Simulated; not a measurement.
Given this structure:

```yaml
crystal:
  lattice:
    - [3.18518, 0.00000, 0.00000]
    - [-1.59259, 2.75844, 0.00000]
    - [0.00000, 0.00000, 22.31500]
  atoms:
    - { symbol: Mo, position: [0.00000, 0.00000, 0.00022] }
    - { symbol: S, position: [0.33333, 0.66667, 0.26353] }
    - { symbol: S, position: [0.66667, 0.33333, 0.07024] }
    - { symbol: Mo, position: [0.66667, 0.33333, 0.33356] }
    - { symbol: S, position: [0.00000, 0.00000, 0.59687] }
    - { symbol: S, position: [0.33333, 0.66667, 0.40358] }
    - { symbol: Mo, position: [0.33333, 0.66667, 0.66689] }
    - { symbol: S, position: [0.66667, 0.33333, 0.93020] }
    - { symbol: S, position: [0.00000, 0.00000, 0.73691] }
```

Interpret the file: composition, symmetry and coordination.

Answer. The material is MoS2. The structure has R3m (No. 160) symmetry and a rhombohedral (trigonal R) lattice. Atoms per cell: 9 (3 Mo, 6 S). Mo is linked to six S in a trigonal prismatic arrangement at 2.41 Å. S is linked to three Mo in a trigonal pyramidal arrangement at 2.41 Å. Some metal-metal contacts may not be counted. The contacts within bonding distance build MoS2 layers parallel to (001).

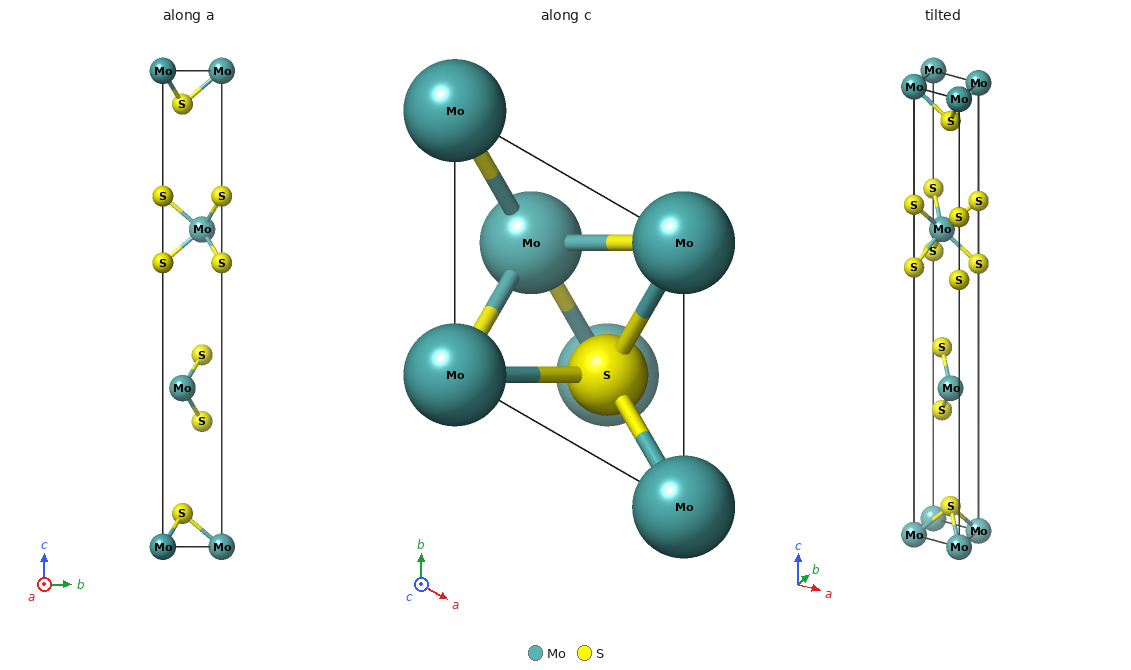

We look at a ball-and-stick model of the crystal along the a axis, along the c axis and slightly off an axis. The parallelepiped is the conventional unit cell. Colours: molybdenum teal, sulfur yellow.

Source of the structure: a structure listed in the Materials Project. Earlier steps of the study, as a rule a relaxation of our own, may have changed the cell and positions, so they can lie some per cent off the listed ones. A calculation with the program used it as input.

Cost: a run of the PBE single point behind this (39 atoms in its input) took 65 s of wall time on 4 threads of AMD EPYC (Zen 3), with a peak memory of 2 GiB. Command: `dft run input.yaml --threads 4 --pin off --max-ram 10240MiB --backend cpu --events-out ev --progress --plain --runs-dir out`. The host was shared, and the program was a development build.
